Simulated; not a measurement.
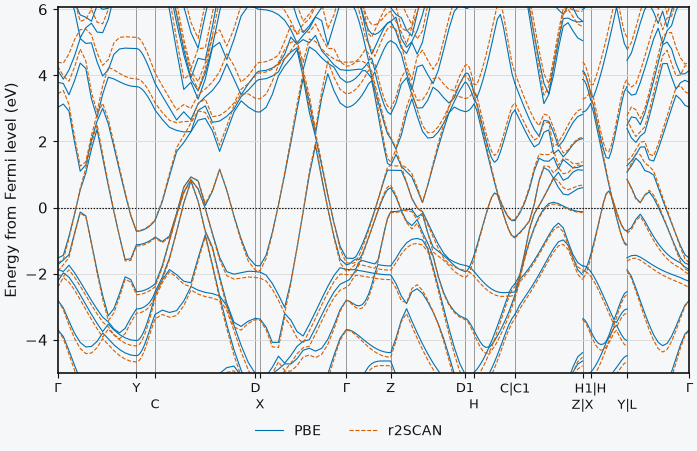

Band structures of Ge, space group Fmmm, 4 atoms in the primitive cell (a = 5.87 Å, b = 5.75 Å, c = 3.90 Å, α = 72.06°, β = 68.71°, γ = 39.23°), by two methods on the same cell. Each is counted from its own Fermi level.

> What changes from one method to the other?

Both give a metal. Levels within 1 eV of the Fermi level in either run differ by 0.04 eV on average and by 0.20 eV at most (between C1 and Z). Filled levels 1 to 5 eV under it lie 0.13 eV higher on average in PBE than in r2SCAN.

Settings. PBE: built-in PAW, no spin polarisation, no spin-orbit coupling, 5×5×5 k mesh, 420 eV cutoff, Fermi-Dirac smearing of 0.05 eV. r2SCAN: built-in PAW, no spin polarisation, no spin-orbit coupling, 5×5×5 k mesh, 500 eV cutoff, Fermi-Dirac smearing of 0.05 eV.

In reduced coordinates of the cell that was run, Y is (0.5, 0, 0.5), C is (0.5, 0.108, 0.608), D is (0.029, 0.5, 0.529), X is (0, 0.5, 0.5), Z is (0.5, 0.5, 0), D1 is (0.971, 0.5, 0.471), H is (0.91, 0.41, 0.5), C1 is (0.5, 0.892, 0.392), H1 is (0.09, 0.59, 0.5) and L is (0.5, 0.5, 0.5). Bands are joined in order of energy. The k mesh is thin for a metal, so its Fermi level is uncertain. This isn't the form of Ge at room conditions, which is diamond. r2SCAN: the PAW data sets were made with another functional.

Wall time of the runs with 4 atoms in the input: PBE band structure, 14 s; r2SCAN band structure, 20 s. They ran on 2 threads of Arm Neoverse V1. Launch command: `dft run input.yaml --threads 2 --pin off --max-ram 5632MiB --backend cpu --events-out ev --progress --plain --runs-dir out`. The times give a sense of scale, and aren't a controlled comparison. The hosts were shared, so the times are rough. The program was a development build.
